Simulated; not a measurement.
# MgSe (P6_3mc): notebook

The runs below take MgSe through single point, equation of state, with LDA.

Everything below comes from runs of the program. Logs are shortened: lines on timing, memory, paths and dates and some standing lists are left out, and cuts for length are marked.

## 1. The structure

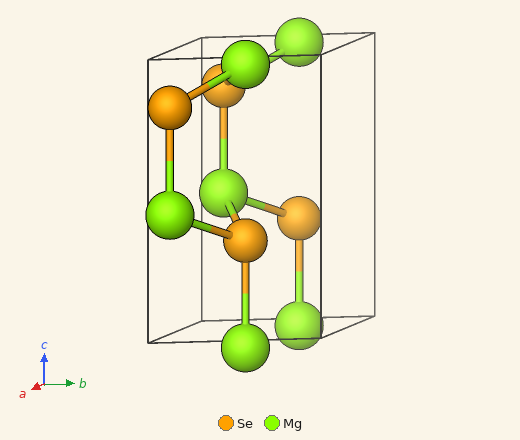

The structure, seen slightly off an axis (selenium orange, magnesium green).

The cell comes from a database or a generator and needn't be the stable form of this composition.

## 2. Single point, LDA, 24.72 Å³/atom (volume scaled by 0.94)

Input file input.yaml:

```yaml
crystal:
  lattice:
    - [4.1352906405, 0.0, 0.0]
    - [-2.0676453203, 3.5812667468, 0.0]
    - [0.0, 0.0, 6.6775620933]
  atoms:
    - { symbol: Se, position: [0.3333333333, 0.6666666667, 0.37668776] }
    - { symbol: Se, position: [0.6666666667, 0.3333333333, 0.87668776] }
    - { symbol: Mg, position: [0.3333333333, 0.6666666667, 0.99831224] }
    - { symbol: Mg, position: [0.6666666667, 0.3333333333, 0.49831224] }
kpoints:
  mp_grid: { grid: [7, 7, 4] }
scf:
  occupations: { method: fermi_dirac, width: 0.05 }
hamiltonian:
  xc: lda
  pseudopotentials: { kind: all_electron, lapw: { basis_error: 0.002 } }
output:
  forces: true
  stress: true
  eigenvalues: true
```

Potentials or basis: all-electron LAPW, scalar-relativistic.

Started as:

```sh
$ dft run input.yaml --threads 2 --pin off --max-ram 6144MiB --backend cpu --events-out ev --progress --plain --runs-dir out
```

What it wrote:

```text
Warning: RAYON_NUM_THREADS=2 ignored (pool sized by the plan → 2); use --threads N
LAPW: plane waves up to 7.548 Å⁻¹, error target 2.0e-3 eV per atom; small_component_spin mean_spin; Mg in spheres of 1.195 Å, 10 of its electrons in bands, Dirac shells []; Se in spheres of 1.327 Å, 24 of its electrons in bands, Dirac shells [] (how accurate: hamiltonian.pseudopotentials.lapw.basis_error, Limitations)
Engine: dft, aarch64-unknown-linux-gnu
Pseudopotentials: kind: all_electron
Pseudopotential: Se, LAPW, valence charge 24, lapw/all_electron/scalar/gaussian/Se, Koelling and Harmon's equation, gaussian nucleus
Pseudopotential: Mg, LAPW, valence charge 10, lapw/all_electron/scalar/gaussian/Mg, Koelling and Harmon's equation, gaussian nucleus
Functional definition: SPW92
  exchange = slater_x
  correlation = pw_c
Crystal: 4 atoms, lattice volume = 98.892 Å³
Basis set: ecut = 217.06804853587707 eV, 701 PW (Γ), exchange–correlation at level 2
Bands: 41, of which v1, the nominal top of the filled ones, is band 34 counted from 1 (33 counted from 0)
Symmetry: 12 space group operations
Space group: P63mc (ITA 186), of the structure as read, at distance tolerance 4.6e-5 Å
k-points: 24 of 196 (time reversal used)
Non-local potential: Se, projectors of the file, none
Non-local potential: Mg, projectors of the file, none
Initial density: superposition of atomic densities (chi_scale 0.1, normalization cell, long waves kept (reshape's long-wave potential 0.00 eV rms))
Initial wavefunctions: plane waves of lowest kinetic energy (no species holds an atomic orbital)
Functional: x = slater, c = lda
iter 1 solved again at ethr=3.01e-3 eV; its pass at ethr=1.00e-1 eV (dr2=2.05e0 eV) is discarded
SCF iter   1: F=—  HF=-142944.135080 eV  |F-HF|=—  |Δ(HF+E_count)|=         —  Δρ=3.27e-2  dr2=2.05e0  ethr=3.01e-3  ⟨swp⟩=2.0  Hψ=6355  notcnv=0
preconditioner: auto → Resta (q_TF=auto, 2.563 Å⁻¹)  ε∞=2.8  [insulator: Δε(μ)=3.306 eV  Ē_g=11.058 eV  σ=0.050 eV  W_gap=1.00  n_scr=22 (ndim 8)  ℏωp=14.9 eV  f_vac=0.076  D(μ)=0.00/eV (n_scr^D=0)  ε∞_Penn≈2.8]
SCF iter   2: F=—  HF=-142943.477375 eV  |F-HF|=—  |Δ(HF+E_count)|=   6.58e-1  Δρ=1.56e-2  dr2=4.52e-1  ethr=3.01e-3  ⟨swp⟩=2.0  Hψ=3000  notcnv=0
SCF iter   3: F=—  HF=-142943.380516 eV  |F-HF|=—  |Δ(HF+E_count)|=   9.69e-2  Δρ=5.57e-3  dr2=5.93e-2  ethr=6.65e-4  ⟨swp⟩=2.1  Hψ=2997  notcnv=0
iter 4 solved again at ethr=1.26e-6 eV; its pass at ethr=8.72e-5 eV (dr2=8.54e-4 eV) is discarded
SCF iter   4: F=—  HF=-142943.376168 eV  |F-HF|=—  |Δ(HF+E_count)|=         —  Δρ=9.98e-4  dr2=8.53e-4  ethr=1.26e-6  ⟨swp⟩=2.0  Hψ=4852  notcnv=0
the basis was enlarged: its passes take 44.8 KiB over the memory plan, 2 of 2 planned eigensolver slots
SCF iter   5: F=—  HF=-142943.372017 eV  |F-HF|=—  |Δ(HF+E_count)|=   4.15e-3  Δρ=3.62e-4  dr2=1.36e-4  ethr=1.26e-6  ⟨swp⟩=2.0  Hψ=2832  notcnv=0
SCF iter   6: F=—  HF=-142943.372101 eV  |F-HF|=—  |Δ(HF+E_count)|=   8.46e-5  Δρ=1.06e-4  dr2=1.59e-5  ethr=2.00e-7  ⟨swp⟩=3.0  Hψ=2877  notcnv=0
SCF iter   7: F=—  HF=-142943.372112 eV  |F-HF|=—  |Δ(HF+E_count)|=   1.07e-5  Δρ=3.66e-5  dr2=2.51e-6  ethr=2.33e-8  ⟨swp⟩=3.0  Hψ=2879  notcnv=0
SCF iter   8: F=-142943.372113 eV  HF=-142943.372113 eV  |F-HF|=1.10e-8  |Δ(HF+E_count)|=   1.58e-6  Δρ=4.93e-6  dr2=2.85e-8  ethr=3.69e-9  ⟨swp⟩=3.0  Hψ=2929  notcnv=0
SCF 1 converged in 8 iterations: F = -142943.372113 eV  dr2 = 2.85e-8
SCF converged after 8 iterations
Free energy (F): -142943.372113 eV
Harris-Foulkes:  -142943.372113 eV  (|F-HF|=1.10e-8)
Internal energy: -142943.372113 eV  (E = F + TS)
E sigma→0 (E₀):  -142943.372113 eV
Fermi energy:    6.108277 eV
--- Per-component energies (eV) ---
  E_band       = -4003.514437
  E_kinetic    = 146029.794284
  E_xc         = -5469.793436
  E_electrostatic = -283503.372962  (all electrons and nuclei)
  E_smearing   = -0.000000  (= −TS)
  E_closure    = 0.000000  (closes the sum)
  E_atoms      = -142926.560088  (free atoms, spherical and without spin; not in F)
  Σ components = -142943.372113   (vs F -142943.372113, Δ=0.00e0)
  Basis errors (estimates in eV, not in F): energy 8.6e-4 per atom: plane waves 8.0e-4 (4.8e-4 summed), levels above the bands 5.9e-52, relativity 2.3e-9, radial functions 6.0e-5, core shells 2.9e-11; eigenvalues (radial functions only) 2.9e-6; not estimated: angular momenta, meshes, grids; target (lapw.basis_error) 2.0e-3; muffin-tin radii Mg 1.195 Å, Se 1.327 Å
--- Forces (eV/Å), atoms counted from 1 ---
  atom   1  Se    -0.00000000    -0.00000000     0.01467042
  atom   2  Se     0.00000000     0.00000000     0.01467042
  atom   3  Mg     0.00000000     0.00000000    -0.01468468
  atom   4  Mg    -0.00000000    -0.00000000    -0.01468468
  max |Σ_I F_I| component: 2.85e-5 eV/Å
--- Stress (GPa, compression-positive) ---
        1.296564       0.000000      -0.000000
        0.000000       1.296564       0.000000
       -0.000000       0.000000       1.231498
  P = ⅓ Tr σ = 1.2749 GPa (12.749 kbar)
--- Band table (eV; the first three rows and the last of 24) ---
  k-point 0: bands = ["-200.2087", "-200.2087", "-140.2465", "-140.2465", "-140.2465", "-140.2465", "-140.2461", "-140.2461", "-68.8442", "-68.8442", "-41.0160", "-41.0160", "-41.0159", "-41.0159", "-41.0157", "-41.0152", "-41.0102", "-41.0102", "-41.0101", "-41.0101", "-36.2673", "-36.2647", "-36.2641", "-36.2641", "-36.2637", "-36.2637", "-7.2099", "-6.5410", "1.2120", "4.2070", "4.2070", "4.6795", "4.6795", "4.7443", "7.4105", "8.6535", "11.5486", "11.5486", "12.1452", "12.6373", "12.6373"]
  k-point 1: bands = ["-200.2087", "-200.2087", "-140.2465", "-140.2465", "-140.2465", "-140.2465", "-140.2461", "-140.2461", "-68.8442", "-68.8442", "-41.0160", "-41.0160", "-41.0159", "-41.0159", "-41.0156", "-41.0152", "-41.0102", "-41.0102", "-41.0101", "-41.0101", "-36.2669", "-36.2651", "-36.2641", "-36.2641", "-36.2637", "-36.2637", "-7.1236", "-6.6530", "1.5786", "3.8792", "4.2715", "4.2715", "4.6053", "4.6053", "8.2270", "8.8021", "11.5325", "11.5325", "11.7638", "12.2559", "12.2559"]
  k-point 2: bands = ["-200.2087", "-200.2087", "-140.2465", "-140.2465", "-140.2465", "-140.2465", "-140.2461", "-140.2461", "-68.8442", "-68.8442", "-41.0160", "-41.0160", "-41.0160", "-41.0160", "-41.0154", "-41.0154", "-41.0101", "-41.0101", "-41.0101", "-41.0101", "-36.2660", "-36.2660", "-36.2639", "-36.2639", "-36.2639", "-36.2639", "-6.9009", "-6.9009", "2.5638", "2.5638", "4.4335", "4.4335", "4.4335", "4.4335", "8.9615", "8.9615", "11.7396", "11.7396", "11.7396", "11.7396", "11.7952"]
  k-point 23: bands = ["-200.2087", "-200.2087", "-140.2465", "-140.2465", "-140.2465", "-140.2465", "-140.2461", "-140.2461", "-68.8442", "-68.8442", "-41.0157", "-41.0157", "-41.0156", "-41.0156", "-41.0153", "-41.0153", "-41.0102", "-41.0102", "-41.0101", "-41.0101", "-36.2664", "-36.2664", "-36.2650", "-36.2650", "-36.2648", "-36.2648", "-6.4224", "-6.4224", "1.6341", "1.6341", "2.7424", "2.7424", "4.1126", "4.1126", "9.6236", "9.6236", "10.8194", "10.8194", "12.4780", "12.4780", "13.1853"]
```

Wall time 18 s (2 threads of Arm Neoverse V1, shared host); peak memory 0.34 GiB.

What came out:

```yaml
Free_energy: -142943.3721 eV
Pressure: 1.3 GPa
Largest_force: 0.015 eV/Å
Band_gap_on_the_k_mesh: 2.67 eV, direct
```

## 3. Single point, LDA, 25.25 Å³/atom (volume scaled by 0.96)

Edit input.yaml of step 2 so:

```diff
@@ -2,5 +2,5 @@
   lattice:
-    - [4.1352906405, 0.0, 0.0]
-    - [-2.0676453203, 3.5812667468, 0.0]
-    - [0.0, 0.0, 6.6775620933]
+    - [4.1644133651, 0.0, 0.0]
+    - [-2.0822066826, 3.6064877661, 0.0]
+    - [0.0, 0.0, 6.7245887279]
   atoms:
```

Potentials or basis: all-electron LAPW, scalar-relativistic.

Started as:

```sh
$ dft run input.yaml --threads 2 --pin off --max-ram 6144MiB --backend cpu --events-out ev --progress --plain --runs-dir out
```

Run time: 17 s. Hardware: 2 threads of Arm Neoverse V1, shared host; peak memory 0.34 GiB.

The run converged. Its results:

* Free energy: -142943.3812 eV
* Pressure: 0.1 GPa
* Largest force: 0.012 eV/Å
* Band gap on the k mesh: 2.57 eV, direct

## 4. Single point, LDA, 25.78 Å³/atom (volume scaled by 0.98)

Edit input.yaml of step 3 so:

```diff
@@ -2,5 +2,5 @@
   lattice:
-    - [4.1644133651, 0.0, 0.0]
-    - [-2.0822066826, 3.6064877661, 0.0]
-    - [0.0, 0.0, 6.7245887279]
+    - [4.1931343649, 0.0, 0.0]
+    - [-2.0965671825, 3.6313608815, 0.0]
+    - [0.0, 0.0, 6.7709666674]
   atoms:
```

Started as:

```sh
$ dft run input.yaml --threads 2 --pin off --max-ram 6144MiB --backend cpu --events-out ev --progress --plain --runs-dir out
```

It took 17 s on 2 threads of Arm Neoverse V1, shared host; peak memory 0.34 GiB.

It converged, with:

* Free energy: -142943.3762 eV
* Pressure: -0.9 GPa
* Largest force: 0.010 eV/Å
* Band gap on the k mesh: 2.48 eV, direct

## 5. Single point, LDA, 26.30 Å³/atom

Edit input.yaml of step 4 so:

```diff
@@ -2,5 +2,5 @@
   lattice:
-    - [4.1931343649, 0.0, 0.0]
-    - [-2.0965671825, 3.6313608815, 0.0]
-    - [0.0, 0.0, 6.7709666674]
+    - [4.2214672133, 0.0, 0.0]
+    - [-2.1107336067, 3.655897848, 0.0]
+    - [0.0, 0.0, 6.81671783]
   atoms:
```

Started as:

```sh
$ dft run input.yaml --threads 2 --pin off --max-ram 6144MiB --backend cpu --events-out ev --progress --plain --runs-dir out
```

Wall time 17 s (2 threads of Arm Neoverse V1, shared host); peak memory 0.34 GiB.

The run converged. Its results:

* Free energy: -142943.3586 eV
* Pressure: -1.8 GPa
* Largest force: 0.008 eV/Å
* Band gap on the k mesh: 2.39 eV, direct

## 6. Single point, LDA, 26.83 Å³/atom (volume scaled by 1.02)

Edit input.yaml of step 5 so:

```diff
@@ -2,5 +2,5 @@
   lattice:
-    - [4.2214672133, 0.0, 0.0]
-    - [-2.1107336067, 3.655897848, 0.0]
-    - [0.0, 0.0, 6.81671783]
+    - [4.2494247646, 0.0, 0.0]
+    - [-2.1247123823, 3.6801097976, 0.0]
+    - [0.0, 0.0, 6.8618629723]
   atoms:
```

Potentials or basis: all-electron LAPW, scalar-relativistic.

Started as:

```sh
$ dft run input.yaml --threads 2 --pin off --max-ram 6144MiB --backend cpu --events-out ev --progress --plain --runs-dir out
```

Wall time 17 s (2 threads of Arm Neoverse V1, shared host); peak memory 0.34 GiB.

Results (log left out):

```yaml
Free_energy: -142943.3295 eV
Pressure: -2.6 GPa
Largest_force: 0.006 eV/Å
Band_gap_on_the_k_mesh: 2.31 eV, direct
```

## 7. Single point, LDA, 27.35 Å³/atom (volume scaled by 1.04)

Edit input.yaml of step 6 so:

```diff
@@ -2,5 +2,5 @@
   lattice:
-    - [4.2494247646, 0.0, 0.0]
-    - [-2.1247123823, 3.6801097976, 0.0]
-    - [0.0, 0.0, 6.8618629723]
+    - [4.2770192051, 0.0, 0.0]
+    - [-2.1385096026, 3.7040072841, 0.0]
+    - [0.0, 0.0, 6.9064217727]
   atoms:
```

Started as:

```sh
$ dft run input.yaml --threads 2 --pin off --max-ram 6144MiB --backend cpu --events-out ev --progress --plain --runs-dir out
```

Run time: 17 s. Hardware: 2 threads of Arm Neoverse V1, shared host; peak memory 0.34 GiB.

It converged, with:

```yaml
Free_energy: -142943.2902 eV
Pressure: -3.3 GPa
Largest_force: 0.004 eV/Å
Band_gap_on_the_k_mesh: 2.23 eV, direct
```

## 8. Single point, LDA, 27.88 Å³/atom (volume scaled by 1.06)

Edit input.yaml of step 7 so:

```diff
@@ -2,5 +2,5 @@
   lattice:
-    - [4.2770192051, 0.0, 0.0]
-    - [-2.1385096026, 3.7040072841, 0.0]
-    - [0.0, 0.0, 6.9064217727]
+    - [4.3042621001, 0.0, 0.0]
+    - [-2.1521310501, 3.7276003233, 0.0]
+    - [0.0, 0.0, 6.9504129063]
   atoms:
```

Started as:

```sh
$ dft run input.yaml --threads 2 --pin off --max-ram 6144MiB --backend cpu --events-out ev --progress --plain --runs-dir out
```

Wall time 17 s (2 threads of Arm Neoverse V1, shared host); peak memory 0.34 GiB.

It converged, with:

* Free energy: -142943.2418 eV
* Pressure: -4.0 GPa
* Band gap on the k mesh: 2.15 eV, direct

## 9. Equation of state, LDA

Potentials or basis: all-electron LAPW, scalar-relativistic.

No new run: the results of the series are fitted here.

Results:

| Quantity | Value |
| --- | --- |
| Equilibrium volume | 25.32 Å³/atom |
| Bulk modulus at fixed shape and positions | 51 GPa |
| Pressure derivative of the bulk modulus | 4.1 |

Energy against volume, from the lowest point:
| volume (Å³/atom) | energy (meV/atom) |
| --- | --- |
| 24.723 | 2.27 |
| 25.249 | 0.00 |
| 25.775 | 1.25 |
| 26.301 | 5.66 |
| 26.827 | 12.91 |
| 27.353 | 22.73 |
| 27.879 | 34.85 |

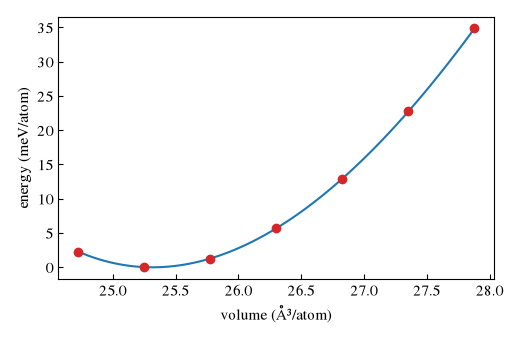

Energy against volume with the fitted curve.

Caveat: the cell was scaled at fixed shape and fractional positions, which overstates the stiffness of a crystal with free parameters, most of all of layers and chains.
